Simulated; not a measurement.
## LaS in space group Fm-3m: the states at the Fermi level

```cif
data_structure
_symmetry_space_group_name_H-M 'P 1'
_symmetry_Int_Tables_number 1
_cell_length_a 4.1394
_cell_length_b 4.1394
_cell_length_c 4.1394
_cell_angle_alpha 60.000
_cell_angle_beta 60.000
_cell_angle_gamma 60.000
_cell_volume 50.15
loop_
_atom_site_label
_atom_site_type_symbol
_atom_site_fract_x
_atom_site_fract_y
_atom_site_fract_z
_atom_site_occupancy
La1 La 0.00000 0.00000 0.00000 1
S1 S 0.50000 0.50000 0.50000 1
```

Method: DFT PBE, scalar-relativistic, plane waves, PAW; levels and slopes on a dense k mesh at the converged density. No spin polarisation. The levels come from a k mesh of 34×34×34 points. The geometry was not relaxed.

Part 1: The sheets

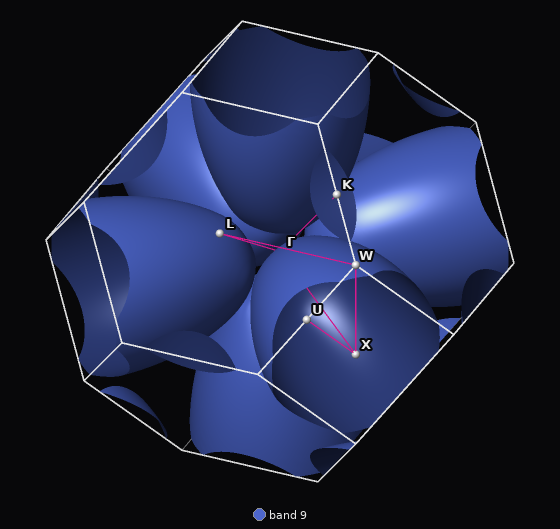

The figure shows the computed Fermi surface of this crystal. One band crosses. The brighter face of a sheet looks towards empty states.

**What does each sheet look like, and where are the electron and hole pockets?**

One band crosses the Fermi level; this is a three-dimensional metal.

Band 9: three electron pockets centred at X (each 17 % of the zone).
A pocket cut by a face of the zone is counted once with the part on the opposite face.
The shape of the surface of band 9 changes its kind within 0.04 eV of this level, so small parts may appear, vanish, join or separate.

**What does the calculation give for N(E_F) and the Drude plasma frequency?**

The density of states at the Fermi level is 1.2 states/eV per primitive cell. The intraband plasma frequency is 5.6 eV in all directions.

Part 2: Speeds

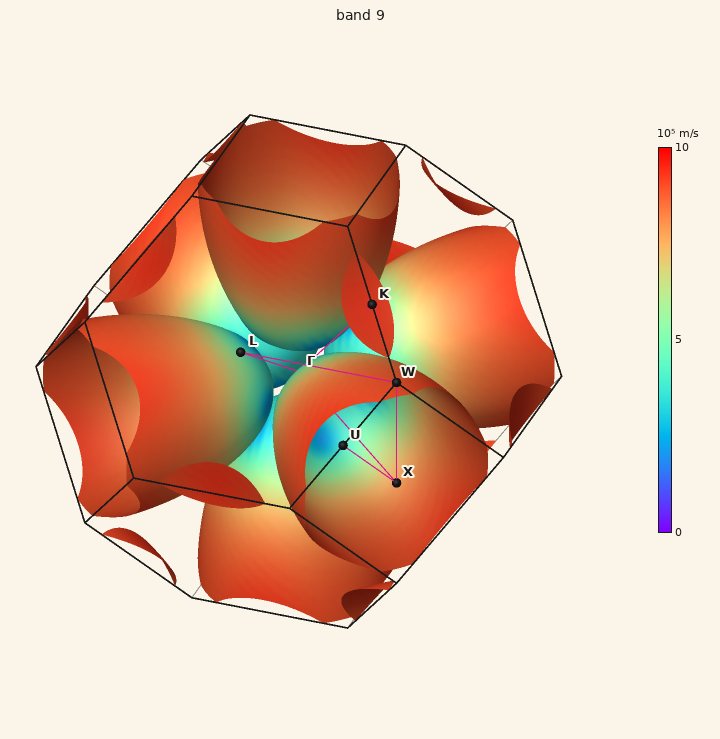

Fermi surface of this crystal, coloured by the Fermi speed.

**How fast are the electrons on each sheet?**

Band 9: 2.5 to 9.2 × 10⁵ m/s over most of the sheet, 6.7 × 10⁵ m/s on average over states.

Part 3: Weight on the atoms

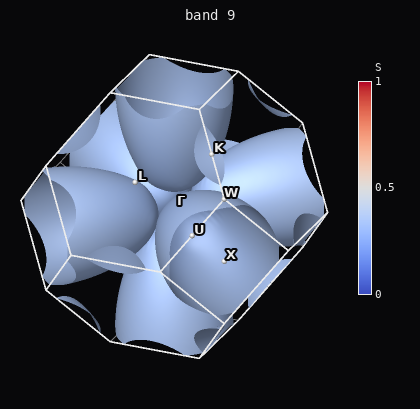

Fermi surface of this crystal, coloured by the weight of the states on S (Voronoi cells).

**On which elements do the states at the Fermi level lie?**

Band 9: La (66 %) and S (34 %).

Part 4: Cuts and bands

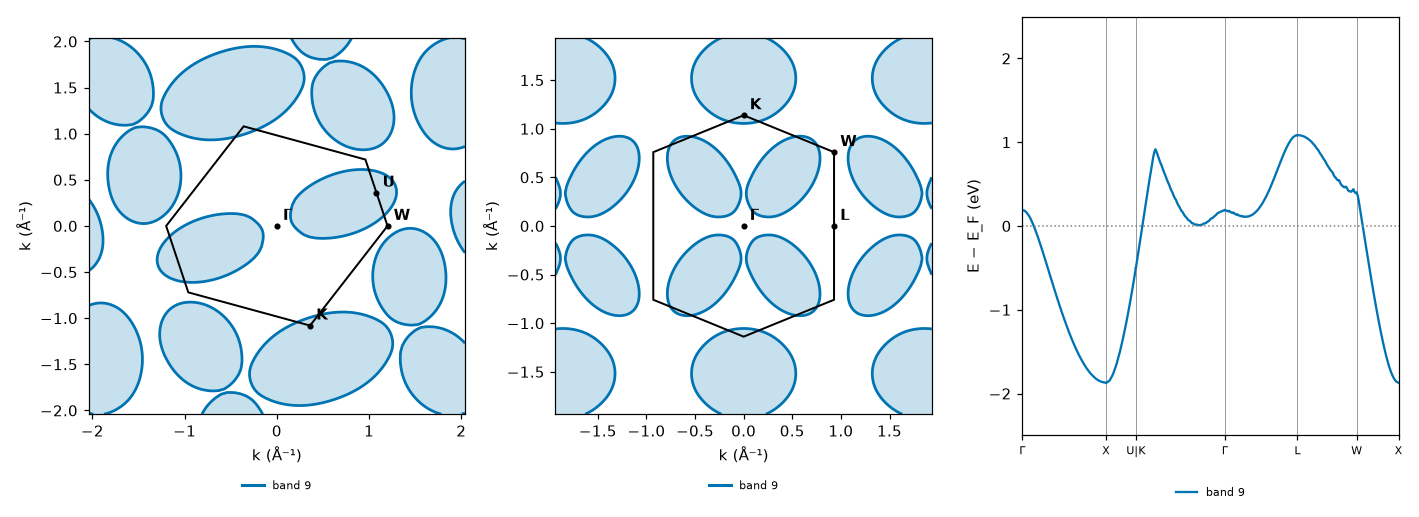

This crystal: cuts through the Fermi surface in the plane through Γ, W and U and the plane through Γ, L and W, filled states shaded, and the bands that cross the Fermi level.

**For each band, read its level at the labelled points (eV from the Fermi level).**

```tsv
band	Γ	X	L
band 9	+0.19	−1.87	+1.08
```

Negative values are filled states.

Spin-orbit coupling is left out; with La it can split, shift or remove sheets. Necks and pockets thinner than about two mesh steps aren't resolved, so separate pockets may in truth be joined.

Cost: 53 s on 1 thread of Arm Neoverse N1 (shared host), peak memory 0.63 GiB.
